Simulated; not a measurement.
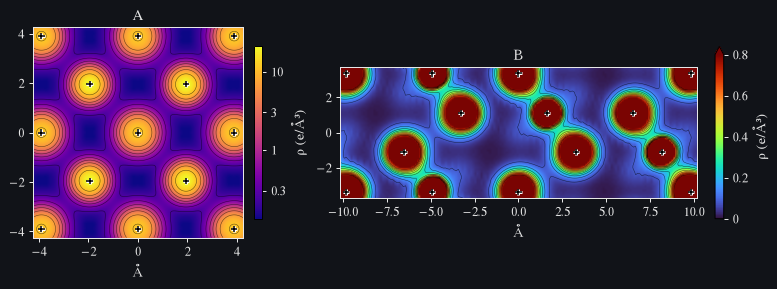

The valence charge density (pseudo) of 2 systems, each on a plane through atoms (crosses mark nuclei in the plane).

These are results of Kohn-Sham DFT of a periodic cell, r2SCAN0, built-in PAW, not measurements.

System 1: NiI₂, the (110) plane of the conventional cell. Space group R-3m; not relaxed (largest force 0.6 eV/Å); spin-polarised.

```
I Ni
1.0
     3.89200    0.00000    0.00000
    -1.94600    3.37057    0.00000
     0.00000    0.00000   19.63400
I Ni
6 3
Direct
  0.66667 0.33333 0.08333
  0.33333 0.66667 0.41667
  0.00000 0.00000 0.75000
  0.00000 0.00000 0.25000
  0.66667 0.33333 0.58333
  0.33333 0.66667 0.91667
  0.00000 0.00000 0.00000
  0.66667 0.33333 0.33333
  0.33333 0.66667 0.66667
```

System 2: AgPt₃, the (100) plane of the conventional cell. Space group Pm-3m; computed pressure about 9 GPa in this cell.

Question: Match each panel to its system.

Answer: Panel A is system 2, AgPt₃: the plane holds Pt and Ag. Ag–Pt (2.76 Å): the density is about 0.32 e/Å³ at the midpoint. Panel B is system 1, NiI₂: the plane holds I and Ni. Ni–I (2.78 Å): ρ is about 0.34 e/Å³ halfway, with its minimum of 0.27 e/Å³ about 1.1 Å from Ni.

Cost: of two timed runs behind this (inputs of 3 to 4 atoms), the shorter needed 41 s of wall time and the longer 4 min, on 2 threads of Arm Neoverse V2. Among them: r2SCAN0 single point, 4 min. Launch command: `dft run input.yaml --threads 2 --pin off --max-ram 5632MiB --backend cpu --events-out ev --progress --plain --runs-dir out`. The hosts were shared, and the program was a development build.
